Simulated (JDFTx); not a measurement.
**TaN: single-point calculation at one volume of an equation of state**

- system: TaN (Fm-3m, 2 atoms in the cell)
- method: Kohn-Sham DFT of a periodic cell, PBE, PseudoDojo-SR-PBE-0.5-standard, no spin polarisation (JDFTx 1.7.0 (patched build))

The structure derives from a Materials Project entry. It belongs to a series of runs on one base structure; here: volume scaled by 1.06.

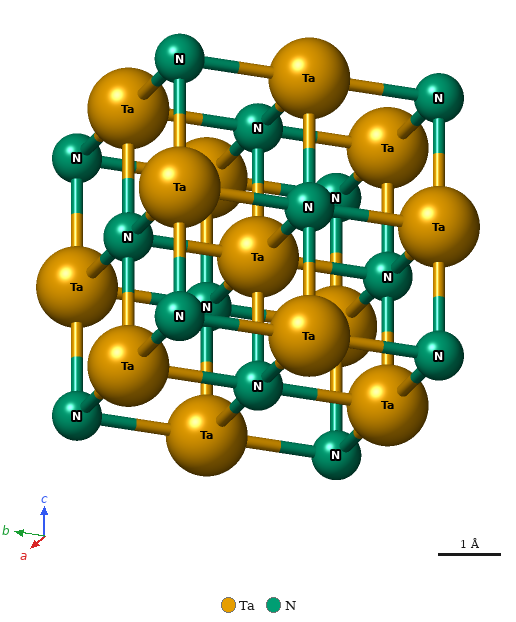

*The structure (ball-and-stick view of the cell 4 times as large as that of the calculation, set on its symmetry axes, seen at an oblique angle).*

**The input**
```
lattice \
    0.0000000000     4.2607528042     4.2607528042 \
    4.2607528042     0.0000000000     4.2607528042 \
    4.2607528042     4.2607528042     0.0000000000
coords-type Lattice
ion Ta     0.5000000000     0.5000000000     0.5000000000 1
ion N      0.0000000000     0.0000000000     0.0000000000 1

ion-species pseudo/Ta.upf
ion-species pseudo/N.upf
elec-cutoff 42 336
elec-ex-corr gga-PBE
kpoint-folding 10 10 10
elec-smearing Fermi 0.0018374661
elec-n-bands 15
electronic-SCF nIterations 100 energyDiffThreshold 1e-09
electronic-minimize nIterations 30 energyDiffThreshold 1e-7
forces-output-coords Cartesian

dump-name run.$VAR
dump End Ecomponents EigStats BandEigs Kpoints Forces Stress ElecDensity Dtot KEdensity
```

Launched with:
```bash
jdftx -c 1 -i TaN.in -o TaN.out
```

**The program's output**
```
*************** JDFTx 1.7.0 (patched build) ***************

Input parsed successfully to the following command list (including defaults):
[... the input with its defaults ...]

---------- Setting up symmetries ----------

Found 48 point-group symmetries of the bravais lattice
Found 48 space-group symmetries with basis
Applied RMS atom displacement 0 bohrs to make symmetries exact.

---------- Initializing the Grid ----------
R =
[            0      4.26075      4.26075  ]
[      4.26075            0      4.26075  ]
[      4.26075      4.26075            0  ]
unit cell volume = 154.7
G =
[  -0.737333   0.737333   0.737333  ]
[   0.737333  -0.737333   0.737333  ]
[   0.737333   0.737333  -0.737333  ]
Minimum fftbox size, Smin = [  52  52  52  ]
Chosen fftbox size, S = [  54  54  54  ]

---------- Initializing tighter grid for wavefunction operations ----------
R =
[            0      4.26075      4.26075  ]
[      4.26075            0      4.26075  ]
[      4.26075      4.26075            0  ]
unit cell volume = 154.7
G =
[  -0.737333   0.737333   0.737333  ]
[   0.737333  -0.737333   0.737333  ]
[   0.737333   0.737333  -0.737333  ]
Minimum fftbox size, Smin = [  36  36  36  ]
Chosen fftbox size, S = [  36  36  36  ]

---------- Exchange Correlation functional ----------
Initalized PBE GGA exchange.
Initalized PBE GGA correlation.

---------- Setting up pseudopotentials ----------
Width of ionic core gaussian charges (only for fluid interactions / plotting) set to 0

Reading pseudopotential file 'pseudo/Ta.upf':
  'Ta' pseudopotential, 'PBE' functional
  Generated using ONCVPSP code by D. R. Hamann
  13 valence electrons, 4 orbitals, 8 projectors, 1001 radial grid points, with lMax = 3
    5S    l: 0   occupation:  2.0   eigenvalue: -2.682802
    5P    l: 1   occupation:  6.0   eigenvalue: -1.447891
    5D    l: 2   occupation:  3.0   eigenvalue: -0.131962
    6S    l: 0   occupation:  2.0   eigenvalue: -0.200010
  Core radius for overlap checks: 2.22 bohrs.

Reading pseudopotential file 'pseudo/N.upf':
  'N' pseudopotential, 'PBE' functional
  Generated using ONCVPSP code by D. R. Hamann
  5 valence electrons, 2 orbitals, 4 projectors, 1001 radial grid points, with lMax = 1
    2S    l: 0   occupation:  2.0   eigenvalue: -0.682907
    2P    l: 1   occupation:  3.0   eigenvalue: -0.260548
  Core radius for overlap checks: 1.31 bohrs.

Initialized 2 species with 2 total atoms.

Folded 1 k-points by 10x10x10 to 1000 k-points.

---------- Setting up k-points, bands, fillings ----------
Reduced to 47 k-points under symmetry.
Computing the number of bands and number of electrons
Calculating initial fillings.
nElectrons:  18.000000   nBands: 15   nStates: 47

----- Setting up reduced wavefunction bases (one per k-point) -----
average nbasis = 2011.313 , ideal nbasis = 2011.208

---------- Setting up ewald sum ----------
Optimum gaussian width for ewald sums = 1.935160 bohr.
Real space sum over 1331 unit cells with max indices [  5  5  5  ]
Reciprocal space sum over 2197 terms with max indices [  6  6  6  ]

---------- Allocating electronic variables ----------
Initializing wave functions:  linear combination of atomic orbitals
Note: number of bands (15) exceeds available atomic orbitals (14)
Ta pseudo-atom occupations:   s ( 2 2 )  p ( 6 )  d ( 3 )
N pseudo-atom occupations:   s ( 2 )  p ( 3 )
	FillingsUpdate:  mu: +0.740070765  nElectrons: 18.000000
LCAOMinimize: Iter:   0  F: -68.8833656156220968  |grad|_K:  9.169e-03  alpha:  1.000e+00
	FillingsUpdate:  mu: +0.752975527  nElectrons: 18.000000
LCAOMinimize: Iter:   1  F: -69.0191871815680003  |grad|_K:  3.836e-03  alpha:  2.037e-01  linmin: -4.416e-01  cgtest:  9.119e-01
LCAOMinimize: Encountered beta<0, resetting CG.
[... 15 lines of inner loops ...]
	FillingsUpdate:  mu: +0.755434684  nElectrons: 18.000000
LCAOMinimize: Iter:   7  F: -69.0436700607530014  |grad|_K:  7.682e-09  alpha:  9.509e-01  linmin: -2.468e-02  cgtest:  1.321e-01
LCAOMinimize: Encountered beta<0, resetting CG.
LCAOMinimize: Converged (|Delta F|<1.000000e-06 for 2 iters).

-------- Electronic minimization -----------
Will mix electronic density at each iteration.
	FillingsUpdate:  mu: +0.755434684  nElectrons: 18.000000
	FillingsUpdate:  mu: +0.741814666  nElectrons: 18.000000
SCF: Cycle:  0   F: -69.100440273531902   dF: -5.677e-02   |Residual|: 9.464e-02   |deigs|: 7.664e-02
	FillingsUpdate:  mu: +0.735234845  nElectrons: 18.000000
SCF: Cycle:  1   F: -69.104385306972986   dF: -3.945e-03   |Residual|: 3.138e-02   |deigs|: 1.105e-02
	FillingsUpdate:  mu: +0.732253679  nElectrons: 18.000000
SCF: Cycle:  2   F: -69.105136653864349   dF: -7.513e-04   |Residual|: 1.629e-02   |deigs|: 6.360e-03
	FillingsUpdate:  mu: +0.730416326  nElectrons: 18.000000
SCF: Cycle:  3   F: -69.105226342875341   dF: -8.969e-05   |Residual|: 3.228e-03   |deigs|: 2.650e-03
	FillingsUpdate:  mu: +0.730768918  nElectrons: 18.000000
SCF: Cycle:  4   F: -69.105227869695071   dF: -1.527e-06   |Residual|: 1.107e-03   |deigs|: 6.629e-04
	FillingsUpdate:  mu: +0.730589145  nElectrons: 18.000000
SCF: Cycle:  5   F: -69.105228473718000   dF: -6.040e-07   |Residual|: 2.706e-04   |deigs|: 2.811e-04
	FillingsUpdate:  mu: +0.730608400  nElectrons: 18.000000
SCF: Cycle:  6   F: -69.105228506795342   dF: -3.308e-08   |Residual|: 9.035e-05   |deigs|: 2.220e-05
	FillingsUpdate:  mu: +0.730617999  nElectrons: 18.000000
SCF: Cycle:  7   F: -69.105228510267949   dF: -3.473e-09   |Residual|: 2.062e-05   |deigs|: 1.626e-05
	FillingsUpdate:  mu: +0.730620914  nElectrons: 18.000000
SCF: Cycle:  8   F: -69.105228510870560   dF: -6.026e-10   |Residual|: 6.777e-06   |deigs|: 5.827e-06
	FillingsUpdate:  mu: +0.730620953  nElectrons: 18.000000
SCF: Cycle:  9   F: -69.105228511061640   dF: -1.911e-10   |Residual|: 3.283e-06   |deigs|: 4.794e-06
SCF: Converged (|Delta E|<1.000000e-09 for 2 iters).

Setting wave functions to eigenvectors of Hamiltonian

# Stress tensor in Cartesian coordinates [Eh/a0^3]:
[  0.000615041            0            0  ]
[            0  0.000615041            0  ]
[            0            0  0.000615041  ]

# Ionic positions in lattice coordinates:
ion Ta   0.500000000000000   0.500000000000000   0.500000000000000 1
ion N   0.000000000000000   0.000000000000000   0.000000000000000 1

# Forces in Cartesian coordinates:
force Ta  -0.000000000000000   0.000000000000000  -0.000000000000000 1
force N   0.000000000000000  -0.000000000000000   0.000000000000000 1

# Energy components:
   Eewald =      -60.5015454306461535
       EH =        8.0119809500722479
     Eloc =      -32.9703540692965547
      Enl =        3.6669908900783770
      Exc =      -17.8566327721554110
 Exc_core =        6.4322260274471876
       KE =       24.1123336277292815
-------------------------------------
     Etot =      -69.1050007767710071
       TS =        0.0002277342906310
-------------------------------------
        F =      -69.1052285110616396

IonicMinimize: Iter:   0  F: -69.105228511061640  |grad|_K:        nan
IonicMinimize: None of the convergence criteria satisfied after 0 iterations.

#--- Lowdin population analysis ---
# oxidation-state Ta +0.811
# oxidation-state N -0.738

Dumping 'run.eigStats' ...
	eMin: -1.831220 at state 0 ( [ +0.000000 +0.000000 +0.000000 ] spin 0 )
	HOMO: +0.727385 at state 21 ( [ +0.000000 +0.200000 -0.200000 ] spin 0 )
	mu  : +0.730621
	LUMO: +0.731887 at state 38 ( [ +0.100000 +0.300000 -0.300000 ] spin 0 )
	eMax: +1.198352 at state 16 ( [ +0.000000 +0.200000 +0.300000 ] spin 0 )
	HOMO-LUMO gap: +0.004502
	Optical gap  : +0.011835 at state 12 ( [ +0.000000 +0.100000 -0.300000 ] spin 0 )
Done!
```

**Results in brief**

| quantity | value |
| --- | --- |
| outcome | converged |
| space group (tolerance 0.01 Å) | Fm-3m (225) |
| electrons treated | 18 |
| free energy | −1880.4491 eV |
| Fermi energy | 19.881 eV |
| gap on the k-point mesh | none (metallic) |
| pressure | −18.10 GPa |
| largest force (length of the vector) | under 0.001 eV/Å |
| hardware | 1 thread of Arm Neoverse V2, 24 GiB of memory available, shared host |
| wall time | 58 s |
| peak memory | 0.13 GiB |

**Remarks**

Spin–orbit coupling is left out, which matters for Ta. The cell is under a tension of 18.1 GPa at this level, so it is not at its volume of zero pressure.
